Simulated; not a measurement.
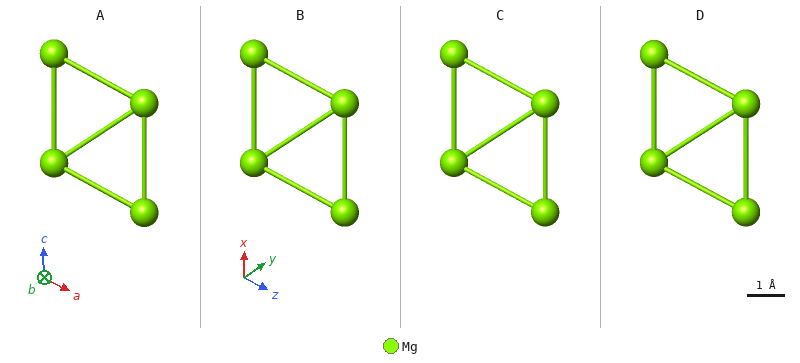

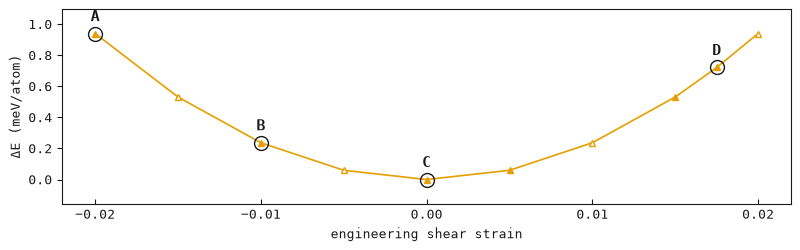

A crystal of Mg (I4/mmm): the cell is strained in shear in the yz plane, with the atoms kept at their fractional coordinates. x, y and z are the Cartesian axes of the input. The lettered frames are marked on the plot. Hollow markers are points alike by symmetry, not computed again. A ball-and-stick model of the cell of the calculation, seen along the b axis.

Method: DFT LDA, scalar-relativistic, plane waves, PAW. Set-up: plane-wave cutoff 420 eV; k-point mesh 20 × 20 × 20; occupations gaussian; smearing width 0.15 eV; no spin polarisation. Energies (free energies at the smearing named) are counted from the cell as listed in its source, which wasn't relaxed.

Question: What does the scan show?

Answer: Of the computed points the lowest is at the strain 0.00, 0.00 meV/atom. The end points stand at 0.94 meV/atom (−0.02) and 0.94 meV/atom (0.02). The unrelaxed reference is under a pressure of −1.6 GPa. The distortion takes the space group from I4/mmm to C2/m. At the strain −0.02 the cell of the drawing goes a 3.092 → 3.072 Å, b 3.092 → 3.112 Å, c 3.092 → 3.112 Å, α 107.2° → 107.7°.

The computed points:

```csv
engineering shear strain,ΔE (meV/atom)
−0.0200,0.94
−0.0150,0.53
−0.0100,0.24
−0.0050,0.06
0.0000,0.00
0.0050,0.06
0.0100,0.24
0.0150,0.53
0.0175,0.72
0.0200,0.94
```

Points that are alike by symmetry were computed once.

Time and hardware: 6 of the runs behind this (LDA single point) took 9.4 to 34 s of wall time each (median 24 s), on one thread (processor not recorded). The program was a development build.
